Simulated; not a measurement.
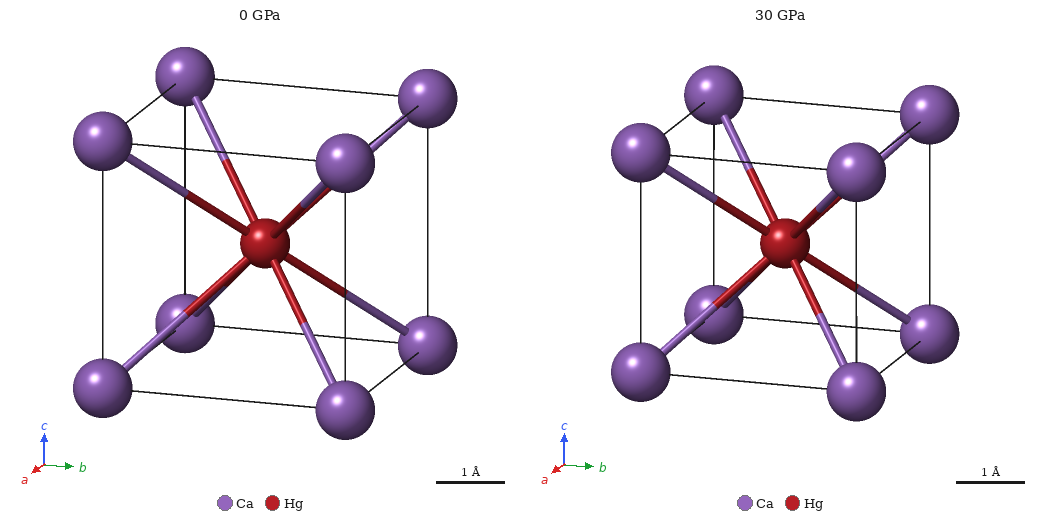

CaHg, caesium chloride (CsCl, B2) type, space group Pm-3m (No. 221), relaxed (cell and atoms) under a series of hydrostatic pressures; the conventional cell is drawn at the lowest and the highest, to one scale (sticks follow a distance rule). The start was a structure listed in the Materials Project. It needn't be the stable form of this composition.

Alike in all runs: unnamed code; functional PBE; potentials built-in PAW; cutoff 420 eV; k mesh 7 × 7 × 7 on the run's cell of 2 atoms; occupations fermi-dirac, width 0.05 eV; no spin polarisation; no spin-orbit coupling.

| pressure (GPa) | volume (Å³/atom) | a (Å) |
| --- | --- | --- |
| 0.0 | 27.420 | 3.799 |
| 2.0 | ? | ? |
| 5.0 | 24.676 | 3.668 |
| 10.0 | 22.954 | 3.581 |
| 20.0 | 20.728 | 3.461 |
| 30.0 | 19.249 | 3.377 |

### Fit a third-order Birch-Murnaghan equation to the rows given and use it to fill in the volume that is left out.

The fit gives V0 = 27.41 Å³/atom, B0 = 37 GPa and B0′ = 4.6, which puts the volume at 2.0 GPa at 26.12 Å³/atom. The run gave volume 26.112 Å³/atom; a 3.738 Å.

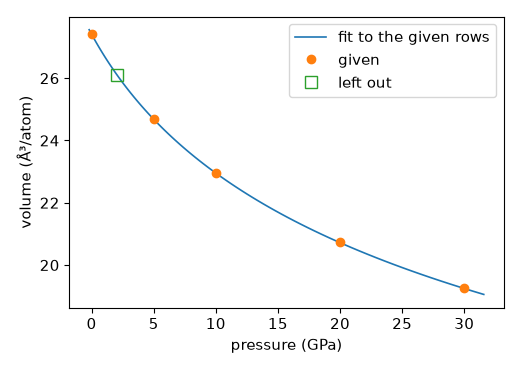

Volume against pressure, with the fit. The structure was kept in its own symmetry, so a change to another phase within this range wouldn't be seen.

Caveat: the plane-wave basis is chosen anew once the cell has moved, so the energies of steps on either side of that aren't comparable.

Timing: 6 timed runs behind this (PBE cell relaxation; inputs of 2 atoms) took 3.6 to 7.8 s of wall time each (median 6.1 s), on 2 threads of Intel Xeon at 2.7 GHz. Launch command: `dft run input.yaml --threads 2 --pin off --max-ram 5632MiB --backend cpu --events-out ev --progress --plain --runs-dir out`. The hosts were shared, and the program was a development build.
